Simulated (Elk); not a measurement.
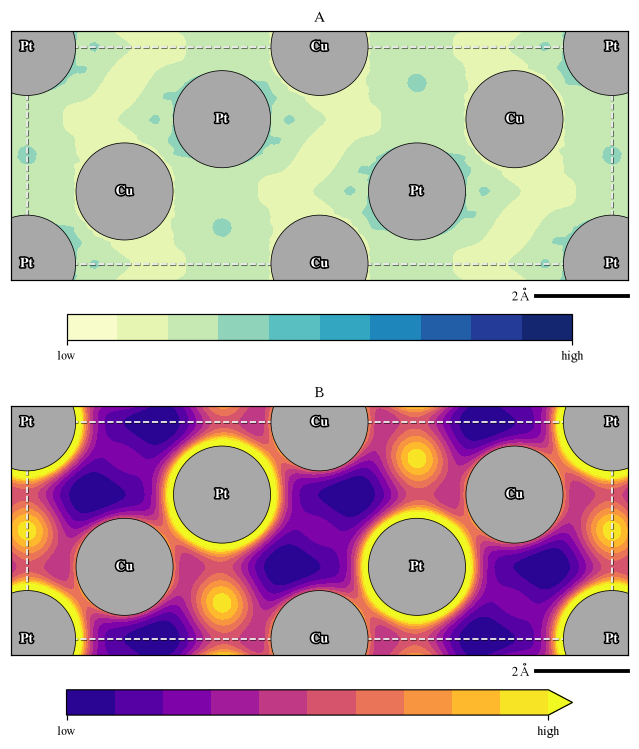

CuPt: 2 fields on the (110) plane of the conventional cell, with unlabelled colour scales. Grey discs cover the atomic cores.

Space group R-3m; a structure from a database of computed crystals, not necessarily the ambient phase.

Theory: Kohn-Sham DFT of a periodic cell, PBE, APW+lo with extra local orbitals (Elk 11.2.3 (patched build)).

The panels show electron density and electron localisation function in some order. Assign them.

Panel A: electron localisation function. Panel B: electron density. From the grid: Cu–Pt (2.64 Å): the density is about 0.35 e/Å³ at the midpoint; the ELF is about 0.30 at the midpoint: no shared electron pair shows on this line.

Time and hardware: the PBE single point behind this (2 atoms in its input) took 3.1 min of wall time on 4 threads of Arm Neoverse N1. The command was `OMP_NUM_THREADS=4 elk`. The host was shared, so the time is rough.
